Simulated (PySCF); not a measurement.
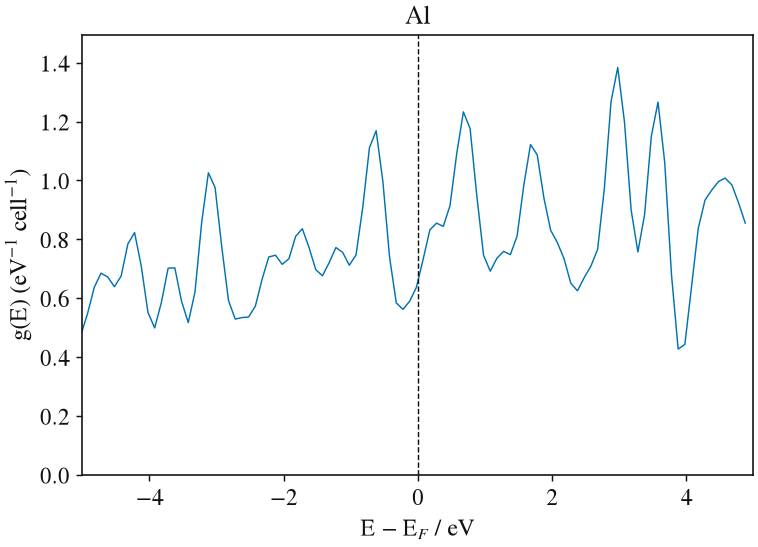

Density of states. Energies are counted from the Fermi level.

Structure: hcp Al, space group P6_3/mmc (No. 194), 2 atoms in the cell; a = 2.812 Å, c = 4.867 Å (hexagonal axes).

Computed with PySCF: PBEsol, DZVP-MOLOPT-SR/GTH-PBE (potentials made for PBE), no spin polarisation, no spin-orbit coupling, 11×11×6 k mesh in the self-consistent step, Fermi-Dirac smearing of 0.05 eV.

Q: What is the density of states at the Fermi level?

A: It is a metal. The density of states at the Fermi level is about 0.67 per eV and cell (mean within 0.25 eV), or 0.34 per atom.

The density of states was taken with a broadening of 0.15 eV. The potentials were made for another functional. The basis of atomic orbitals isn't converged, which shifts gaps and empty levels. This isn't the form of Al at room conditions, which is fcc.

Cost: the PySCF run behind this (2 atoms in its input) needed 3.8 min (wall time) on 2 threads of Intel Xeon at 2.5 GHz (Skylake/Cascade Lake). The host was shared with other jobs.
